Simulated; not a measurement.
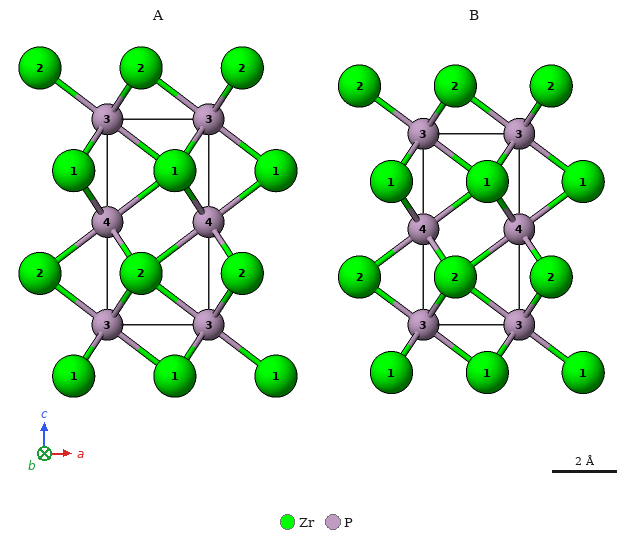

Two geometries of crystalline ZrP (a generated structure, set up in P6_3/mmc) (coarse preliminary run), drawn at one scale. One is the start of a relaxation, the other its converged end. The picture is a ball-and-stick view of the cell of the calculation, seen along the b axis.

Method: DFT PBE, scalar-relativistic, plane waves, PAW. Settings: plane-wave cutoff 420 eV; k-point mesh 6 × 6 × 4; occupations gaussian; smearing width 0.1 eV; no spin polarisation; cell and atoms relaxed; force threshold 0.05 eV/Å; at most 60 steps.

### Which of the two is the end point?

Structure A is the relaxed one. Case: Hf → Zr, N → P on all its sites, cell and atoms relaxed. The atoms keep their places relative to the cell (all moves are under 0.005 Å). The drawn cell changes as follows: a = b 3.463 → 3.654 Å (+5.5 %), c 5.975 → 6.428 Å (+7.6 %); the volume changes by +19.8 %. Among the contacts that change: Zr1–Zr1 3.463 → 3.654 Å, Zr1–P3 2.496 → 2.652 Å. The space group stays P6_3/mmc (No. 194). Over 4 accepted moves (5 points after the start) the energy falls by 292 meV per atom. All forces vanish by symmetry, so only the cell relaxes. Pressure: 35.06 GPa at the start and 0.09 GPa at the end. The SCF was repeated once at an unchanged geometry on a basis and grid sized afresh for the cell, which shifted the energy by 1.5 meV per atom at most.

The PBE cell relaxation behind this (4 atoms in its input) took 12 s on one thread of Arm Neoverse V1, with a peak memory of 0.34 GiB. Command: `dft run input.yaml --threads 1 --pin off --max-ram 2560MiB --backend cpu --events-out ev --progress --plain --runs-dir out`. The host was shared with other jobs. The program was a development build.
